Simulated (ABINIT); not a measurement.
# Sn₂Ir: phonon calculation (part 1 of 2)

- system: Sn₂Ir (Fm-3m, 3 atoms in the cell)
- method: Kohn-Sham DFT of a periodic cell, PBEsol, JTH PAW PBE v2.0, no spin polarisation (ABINIT 10.8.3)

The structure derives from an entry of the Crystallography Open Database.

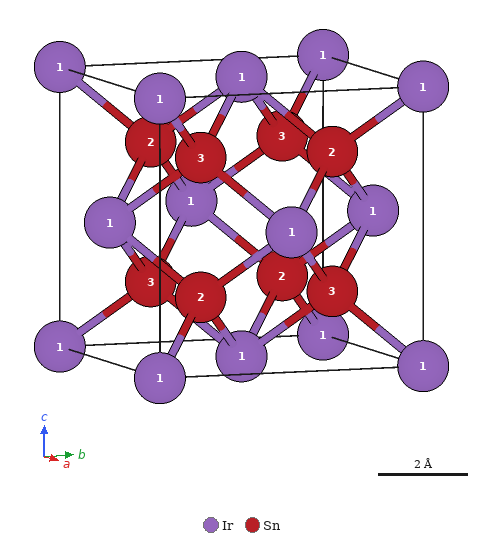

*The structure (ball-and-stick view of the cell 4 times as large as that of the calculation, set on its symmetry axes, seen slightly off an axis; atoms are numbered from 1 in the order of the input). An atom can appear more than once, as a periodic image.*

Results in brief

| quantity | value |
| --- | --- |
| outcome | converged |
| space group (tolerance 0.01 Å) | Fm-3m (225) |
| electrons treated | 43 |
| free energy | −5893.3824 eV |
| Fermi energy | 8.519 eV |
| gap on the k-point mesh | none (metallic) |
| pressure | −0.22 GPa |
| largest force (length of the vector) | under 0.001 eV/Å |
| hardware | 1 thread of Arm Neoverse V1, 24 GiB of memory available, shared host |

Spin–orbit coupling is left out, which matters for Ir.

Input file
```
# Datasets
ndtset 2

# Pseudopotentials
pp_dirpath "./"
pseudos "Ir.GGA_PBE-JTH.xml, Sn.GGA_PBE-JTH.xml"

# Structure
acell 3*1.0
rprim
     0.0000000000     6.0016407634     6.0016407634
     6.0016407634     0.0000000000     6.0016407634
     6.0016407634     6.0016407634     0.0000000000
ntypat 2
znucl 77 50
natom 3
typat 1 2 2
chkprim 0
chksymtnons 0
tolsym 1.0e-6
xred
            0.0            0.0            0.0
            3/4            3/4            3/4
            1/4            1/4            1/4

# Plane-wave basis
ecut 22.0
pawecutdg 44.0
pawxcdev 0
ecutsm 0.5

# k points
ngkpt 8 8 8
nshiftk 1
shiftk 0.0 0.0 0.0

# Exchange and correlation
ixc -116133

# Bands and occupations
nband 30
occopt 6
tsmear 0.00734986

# SCF cycle
nstep 80

# Output
prteig 0
prtebands 0
prtwf 0
prtden 0
prtpot 0

# Dataset 1: ground state
kptopt1 1
tolvrs1 1.0e-11
prtwf1 1
tolwfr1 1.0e-14
nbdbuf1 4
nline1 6

# Dataset 2: response at q = 0 to atomic displacements
rfphon2 1
rfatpol2 1 3
rfdir2 1 1 1
getwfk2 1
kptopt2 2
nqpt2 1
qpt2 0.0 0.0 0.0
tolvrs2 1.0e-8
```

File mrgddb.in
```
merged_DDB
Sn2Ir
2
runo_DS1_DDB
runo_DS2_DDB
```

File anaddb.abi
```
ddb_filepath "merged_DDB"
output_file "anaddb.abo"
outdata_prefix "ana"
asr 1
chneut 0
dipdip 0
dieflag 0
enunit 0
eivec 1
nph1l 1
qph1l 0.0 0.0 0.0 1.0
```

Command:
```bash
abinit run.abi > log 2>&1
mrgddb < mrgddb.in > mrgddb.log 2>&1
anaddb anaddb.abi > anaddb.log 2>&1
```

Log
```
.Version 10.8.3 of ABINIT
 DATASET    1 : space group Fm -3 m (#225); Bravais cF (face-center cubic)
================================================================================
 Values of the parameters that define the memory need for DATASET  1.
     intxc =       0    ionmov =       0      iscf =      17    lmnmax =      18
     lnmax =       6     mgfft =      36  mpssoang =       3    mqgrid =    3001
     natom =       3  nloc_mem =       2    nspden =       1   nspinor =       1
    nsppol =       1      nsym =      48    n1xccc =       1    ntypat =       2
    occopt =       6   xclevel =       2
       mpw =        2150          nfft =       46656          nkpt =          29
 PAW method is used; the additional fine FFT grid is defined by:
   mgfftf=        54    nfftf =    157464
================================================================================
================================================================================

 DATASET    2 : space group Fm -3 m (#225); Bravais cF (face-center cubic)
================================================================================
 Values of the parameters that define the memory need for DATASET  2 (RF).
     intxc =       0      iscf =       7    lmnmax =      18     lnmax =       6
     mgfft =      36  mpssoang =       3    mqgrid =    3001     natom =       3
  nloc_mem =       2    nspden =       1   nspinor =       1    nsppol =       1
      nsym =      48    n1xccc =       1    ntypat =       2    occopt =       6
   xclevel =       2
      nfft =       46656          nkpt =         260
================================================================================
================================================================================

--------------------------------------------------------------------------------
------------- Echo of variables that govern the present computation ------------
--------------------------------------------------------------------------------
 -outvars: echo values of preprocessed input variables --------
            acell      1.0000000000E+00  1.0000000000E+00  1.0000000000E+00 Bohr
              amu      1.92220000E+02  1.18710000E+02
          chkprim           0
      chksymtnons           0
             ecut      2.20000000E+01 Hartree
           ecutsm      5.00000000E-01 Hartree
           getwfk1          0
           getwfk2          1
             iscf1         17
             iscf2          7
                       outvar_i_n : Printing only first  50 k-points.
              ixc     -116133
           jdtset        1    2
                       outvar_i_n : Printing only first  50 k-points.
           kptopt1          1
           kptopt2          2
         kptrlatt        8    0    0      0    8    0      0    0    8
          kptrlen      6.79008141E+01
            natom           3
            nband1         30
            nband2         30
           nbdbuf1          4
           nbdbuf2          2
           ndtset           2
            ngfft          36      36      36
          ngfftdg          54      54      54
             nkpt1         29
             nkpt2        260
            nline1          6
            nline2          4
             nqpt1          0
             nqpt2          1
            nstep          80
             nsym          48
           ntypat           2
                       prtocc : prtvol=0, do not print more k-points.
           occopt           6
        optdriver1          0
        optdriver2          1
        pawecutdg      4.40000000E+01 Hartree
         pawxcdev           0
           prtden           0
        prtebands           0
           prteig           0
            prtwf1          1
            prtwf2          0
           rfphon1          0
           rfphon2          1
            rprim      0.0000000000E+00  6.0016407634E+00  6.0016407634E+00
                       6.0016407634E+00  0.0000000000E+00  6.0016407634E+00
                       6.0016407634E+00  6.0016407634E+00  0.0000000000E+00
          spgroup         225
           tolsym      1.00000000E-06
           tolvrs1     1.00000000E-11
           tolvrs2     1.00000000E-08
           tolwfr1     1.00000000E-14
           tolwfr2     0.00000000E+00
           tsmear      7.34986000E-03 Hartree
            typat      1  2  2
           useylm           1
                       outvars : Printing only first  50 k-points.
           xangst      0.0000000000E+00  0.0000000000E+00  0.0000000000E+00
                       4.7638972768E+00  4.7638972768E+00  4.7638972768E+00
                       1.5879657589E+00  1.5879657589E+00  1.5879657589E+00
            xcart      0.0000000000E+00  0.0000000000E+00  0.0000000000E+00
                       9.0024611451E+00  9.0024611451E+00  9.0024611451E+00
                       3.0008203817E+00  3.0008203817E+00  3.0008203817E+00
             xred      0.0000000000E+00  0.0000000000E+00  0.0000000000E+00
                       7.5000000000E-01  7.5000000000E-01  7.5000000000E-01
                       2.5000000000E-01  2.5000000000E-01  2.5000000000E-01
            znucl       77.00000   50.00000

================================================================================

 chkinp: Checking input parameters for consistency, jdtset=   1.

 chkinp: Checking input parameters for consistency, jdtset=   2.

================================================================================
== DATASET  1 ==================================================================

--- !DatasetInfo
iteration_state: {dtset: 1, }
dimensions: {natom: 3, nkpt: 29, mband: 30, nsppol: 1, nspinor: 1, nspden: 1, mpw: 2150, }
cutoff_energies: {ecut:  22.0, pawecutdg:  44.0, }
electrons: {nelect:   4.30000000E+01, charge:   0.00000000E+00, occopt:   6.00000000E+00, tsmear:   7.34986000E-03, }
meta: {optdriver: 0, ionmov: 0, optcell: 0, iscf: 17, paral_kgb: 0, }
...

 Real(R)+Recip(G) space primitive vectors, cartesian coordinates (Bohr,Bohr^-1):
 R(1)=  0.0000000  6.0016408  6.0016408  G(1)= -0.0833106  0.0833106  0.0833106
 R(2)=  6.0016408  0.0000000  6.0016408  G(2)=  0.0833106 -0.0833106  0.0833106
 R(3)=  6.0016408  6.0016408  0.0000000  G(3)=  0.0833106  0.0833106 -0.0833106
 Unit cell volume ucvol=  4.3235450E+02 bohr^3
 Angles (23,13,12)=  6.00000000E+01  6.00000000E+01  6.00000000E+01 degrees

 Coarse grid specifications (used for wave-functions):

 getcut: wavevector=  0.0000  0.0000  0.0000  ngfft=  36  36  36
         ecut(hartree)=     22.000   => boxcut(ratio)=   2.00882

 Fine grid specifications (used for densities):

 getcut: wavevector=  0.0000  0.0000  0.0000  ngfft=  54  54  54
         ecut(hartree)=     44.000   => boxcut(ratio)=   2.13141

--- Pseudopotential description ------------------------------------------------
- pspini: atom type   1  psp file is ./Ir.GGA_PBE-JTH.xml
 Pseudopotential format is: paw10
 basis_size (lnmax)=  6 (lmn_size= 18), orbitals=   0   0   1   1   2   2
 Spheres core radius: rc_sph= 2.51065676
 Shapefunction is SIN type: shapef(r)=[sin(pi*r/rshp)/(pi*r/rshp)]**2
 Radius for shape functions =  2.20407242
 Compensation charge density is not taken into account in XC energy/potential

- pspini: atom type   2  psp file is ./Sn.GGA_PBE-JTH.xml
 Pseudopotential format is: paw10
 basis_size (lnmax)=  6 (lmn_size= 18), orbitals=   0   0   1   1   2   2
 Spheres core radius: rc_sph= 2.51086398
 Shapefunction is BESSEL type: shapef(r,l)=aa(1,l)*jl(q(1,l)*r)+aa(2,l)*jl(q(2,l)*r)
 Radius for shape functions =  1.40702157
 Compensation charge density is not taken into account in XC energy/potential

   3.71949779E+03                                ecore*ucvol(ha*bohr**3)
--------------------------------------------------------------------------------

================================================================================

--- !BeginCycle
iteration_state: {dtset: 1, }
solver: {iscf: 17, nstep: 80, nline: 6, wfoptalg: 10, }
tolerances: {tolwfr: 1.00E-14, tolvrs: 1.00E-11, }
...

     iter   Etot(hartree)      deltaE(h)  residm     nres2
 ETOT  1  -214.97764926124    -2.150E+02 1.273E+01 8.491E+00
 ETOT  2  -216.58310012574    -1.605E+00 2.200E-02 2.012E+00
 ETOT  3  -216.57908968019     4.010E-03 1.030E-03 6.173E-01
 ETOT  4  -216.57839833322     6.913E-04 4.993E-04 2.276E-01
 ETOT  5  -216.57776865619     6.297E-04 1.455E-04 1.110E-02
 ETOT  6  -216.57780291160    -3.426E-05 3.124E-06 1.096E-03
 ETOT  7  -216.57780898568    -6.074E-06 8.979E-07 8.191E-05
 ETOT  8  -216.57781003514    -1.049E-06 1.505E-07 1.784E-05
 ETOT  9  -216.57781008613    -5.099E-08 2.816E-08 6.152E-07
 ETOT 10  -216.57781008759    -1.457E-09 3.857E-09 7.331E-08
 ETOT 11  -216.57781008751     7.890E-11 8.425E-10 2.031E-09
 ETOT 12  -216.57781008752    -1.160E-11 1.177E-10 9.006E-11
 ETOT 13  -216.57781008752    -1.620E-12 2.704E-11 3.392E-11
 ETOT 14  -216.57781008752     1.307E-12 3.623E-12 4.494E-12
 ETOT 15  -216.57781008752    -2.842E-14 7.355E-13 1.889E-13
 ETOT 16  -216.57781008752    -1.165E-12 7.602E-14 3.539E-15
 ETOT 17  -216.57781008751     9.322E-12 1.640E-14 4.174E-15
 ETOT 18  -216.57781008752    -9.038E-12 9.706E-15 1.854E-16

 At SCF step   18  max residual=  9.71E-15 < tolwfr=  1.00E-14 AND nres2   =  1.85E-16 < tolvrs=  1.00E-11 =>converged.

 Cartesian components of stress tensor (hartree/bohr^3)
  sigma(1 1)=  7.32820285E-06  sigma(3 2)=  0.00000000E+00
  sigma(2 2)=  7.32820285E-06  sigma(3 1)=  0.00000000E+00
  sigma(3 3)=  7.32820285E-06  sigma(2 1)=  0.00000000E+00

--- !ResultsGS
iteration_state: {dtset: 1, }
comment   : Summary of ground state results
lattice_vectors:
- [  0.0000000,   6.0016408,   6.0016408, ]
- [  6.0016408,   0.0000000,   6.0016408, ]
- [  6.0016408,   6.0016408,   0.0000000, ]
lattice_lengths: [   8.48760,    8.48760,    8.48760, ]
lattice_angles: [ 60.000,  60.000,  60.000, ] # degrees, (23, 13, 12)
lattice_volume:   4.3235450E+02
convergence: {deltae: -9.038E-12, res2:  1.854E-16, residm:  9.706E-15, diffor: null, }
etotal    :  -2.16577810E+02
entropy   :   0.00000000E+00
fermie    :   3.13053809E-01
cartesian_stress_tensor: # hartree/bohr^3
- [  7.32820285E-06,   0.00000000E+00,   0.00000000E+00, ]
- [  0.00000000E+00,   7.32820285E-06,   0.00000000E+00, ]
- [  0.00000000E+00,   0.00000000E+00,   7.32820285E-06, ]
pressure_GPa:  -2.1560E-01
xred      :
- [  0.0000E+00,   0.0000E+00,   0.0000E+00, Ir]
- [  7.5000E-01,   7.5000E-01,   7.5000E-01, Sn]
- [  2.5000E-01,   2.5000E-01,   2.5000E-01, Sn]
cartesian_forces: # hartree/bohr
- [ -0.00000000E+00,  -0.00000000E+00,  -0.00000000E+00, ]
- [ -0.00000000E+00,  -0.00000000E+00,  -0.00000000E+00, ]
- [ -0.00000000E+00,  -0.00000000E+00,  -0.00000000E+00, ]
force_length_stats: {min:   0.00000000E+00, max:   0.00000000E+00, mean:   0.00000000E+00, }
...

 Integrated electronic density in atomic spheres:
 ------------------------------------------------
 Atom  Sphere_radius  Integrated_density
    1        2.51066         13.64053780
    2        2.51086         12.00923093
    3        2.51086         12.00923093

================================================================================

 ----iterations are completed or convergence reached----
```
